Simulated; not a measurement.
Input of the run:

```
crystal:
  lattice:
    - [4.738787198, 0.0, 0.0]
    - [-2.369393599, 4.1039100966, 0.0]
    - [0.0, 0.0, 25.6403097485]
  atoms:
    - { symbol: Li, position: [0.3333333333, 0.6666666667, 0.3041636163] }
    - { symbol: Li, position: [0.0, 0.0, 0.3379054406] }
    - { symbol: Pb, position: [0.6666666667, 0.3333333333, 0.3602329879] }
    - { symbol: Li, position: [0.3333333333, 0.6666666667, 0.4062948707] }
    - { symbol: Li, position: [0.0, 0.0, 0.443970127] }
    - { symbol: Li, position: [0.6666666667, 0.3333333333, 0.4770696509] }
    - { symbol: Pb, position: [0.3333333333, 0.6666666667, 0.5201590912] }
    - { symbol: Li, position: [0.0, 0.0, 0.5528952719] }
    - { symbol: Li, position: [0.6666666667, 0.3333333333, 0.5922912903] }
    - { symbol: Li, position: [0.3333333333, 0.6666666667, 0.6357234189] }
    - { symbol: Pb, position: [0.0, 0.0, 0.6636981012] }
    - { symbol: Li, position: [0.6666666667, 0.3333333333, 0.7055961332] }
basis:
  ecutwfc: 420
kpoints:
  mp_grid: { grid: [9, 9, 1] }
  band_path:
    path:
      - [0.5, 0, 0]
      - [0, 0, 0]
      - [0.3333333333333, 0.3333333333333, 0]
      - [0.5, 0, 0]
    npoints: 12
hamiltonian:
  xc: pbe
scf:
  occupations: { method: gaussian, width: 0.1 }
  n_extra_bands: 30
output:
  forces: true
  stress: true
  eigenvalues: true
  populations: true
  fatbands: true
  write_density: true
  write_potential: true
  elf: true
  volumetric_format: npy
efield:
  axis: 3
  dipole_correction: true
  ramp_width: 0.04
```

Command:
```bash
dft run input.yaml --threads 2 --pin off --max-ram 4096MiB --backend cpu --events-out ev --progress --plain --runs-dir out
```

What will the band structure look like? The path is M–Γ–K–M.

A metal: 6 bands cross the Fermi level along this path. Bands cross the Fermi level on every line of the path. At K the nearest levels lie 0.36 eV below and 1.35 eV above the Fermi level.

Spin-orbit coupling is left out, which matters for Pb.

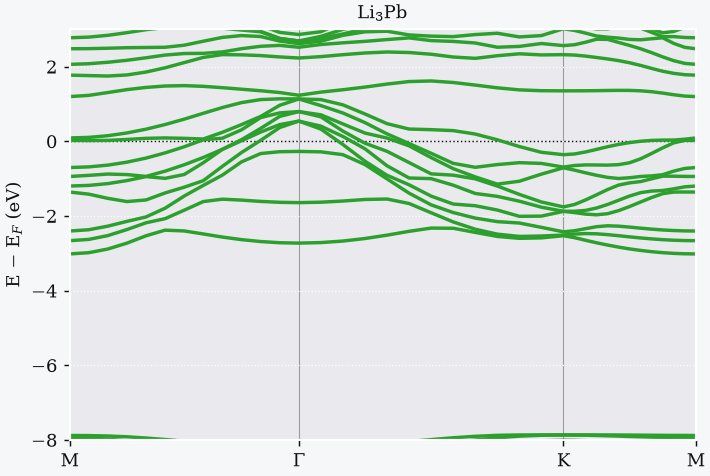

Band structure. Energies are counted from the Fermi level.

Time and hardware: the PBE single point behind this (12 atoms in its input) took 2 min (wall time) on 2 threads of Arm Neoverse V1, with a peak memory of 1.2 GiB. The host was shared, so the time is rough. The program was a development build.
